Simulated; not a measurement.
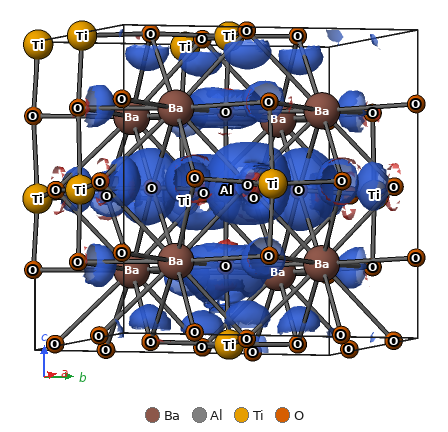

Figure 1: Al on a titanium site in BaTiO3 (40-site supercell, charge −1 at the neutral defect's positions). Change of density from the neutral defect, for each electron added, positive where density is gained: blue surfaces at +0.005 and red ones at −0.005 1/Å³, in the supercell (defect at the centre) seen at an oblique angle (the regions close to the nuclei are left out). Cores are masked to 1.0 Å (Ba), 0.8 Å (Al), 1.0 Å (Ti) and 0.6 Å (O).

Host space group P4mm; k mesh 2×2×2, Gaussian smearing of 0.05 eV; spin-polarised; the charge is compensated by a uniform background, with no correction for the cell's size. Periodic copies of the defect are only 8.0 Å apart, so its states may overlap. The defect started at one place with small seeded moments; other sites and spin states weren't tried.

Level of theory: DFT PBE, scalar-relativistic, plane waves, PAW.

In a PAW calculation such maps are meaningful between the atoms, not at the nuclei.

Where does the charge come from or go?

The map is the change of the whole density, so it holds the host's screening as well as the carrier: about 15 % of it stands above the even share that like atoms far from the site hold, and about 30 % lies on the seven atoms within 2.1 Å of the site, out of 40. The largest shares are on three O atoms 2.0 Å from the site (15 % together).
- Shares are sums over atomic cells sized by the Bader volumes.
- The moment goes from 0.5 to 0.0 μB; a value that isn't whole means levels partly filled under the smearing.
- The neutral cell has no gap at its Fermi level: its highest electrons sit in a partly filled band, so moments needn't be whole; PBE's narrow gaps, its spreading of carriers and the small cell can add to this.

Cost: 4 timed runs behind this (inputs of 40 atoms) took 12 s to 11 min of wall time each, on 4 threads of AMD EPYC 7R43 (Zen 3). Launch command: `dft run input.yaml --threads 4 --pin off --max-ram 10240MiB --backend cpu --events-out ev --progress --plain --runs-dir out`. The machines were shared, so the times are rough. The program was a development build.
